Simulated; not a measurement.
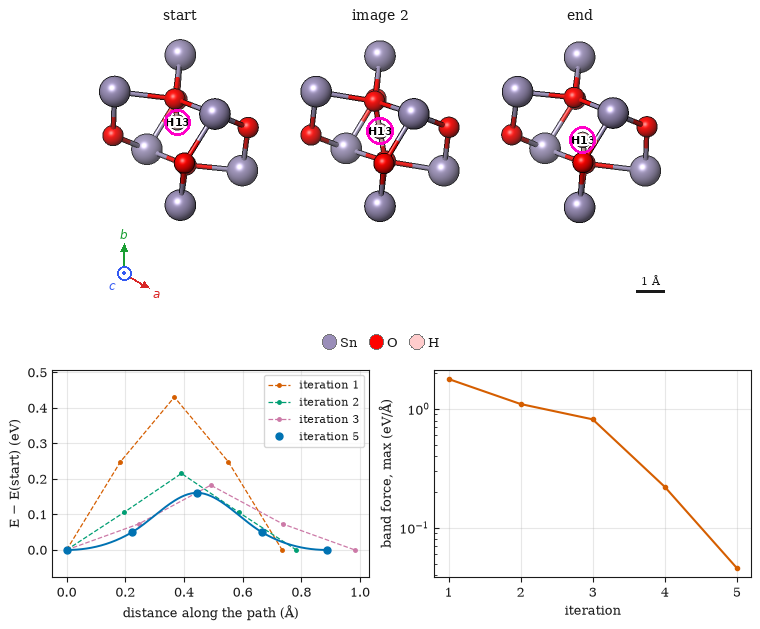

A nudged-elastic-band calculation for a defect cell of composition Sn4HO8 (13 atoms in the cell). Images are numbered from 0 (start) to 4 (end). The plot follows the band through its iterations. Style: ball-and-stick. Shown: the atoms within 3.4 Å of the middle of the path, along the c axis. The moving atom is ringed, with any periodic copies. Bonds to atoms that aren't drawn are left out.

The calculation used DFT PBE, scalar-relativistic, plane waves, PAW. Run with plane-wave cutoff 420 eV; k-point mesh 3 × 3 × 3; Gaussian smearing 0.02 eV; 3 movable images; climbing image.

Did the band converge, and can the barrier be trusted?

Answer. The run is converged, with reservations. The band converged in 5 iterations. The largest component of the band force went from 1.8 to 0.046 eV/Å. The climbing image converged on the top of the path. Its curvatures weren't checked. The first iteration put the highest image at 0.431 eV. The barrier is about 0.161 eV in both directions, with image 2 at the top; the ends have the same energy.

Limits of the set-up: the cell has an odd number of electrons but was run without spin polarisation; the periodic images lie only 5.8 Å apart, so the values are limited by the cell's size.

Cost: 110 s on 4 threads of Intel(R) Xeon(R) Platinum 8259CL CPU @ 2.50GHz (Skylake/Cascade Lake) (shared host), peak memory 0.99 GiB.
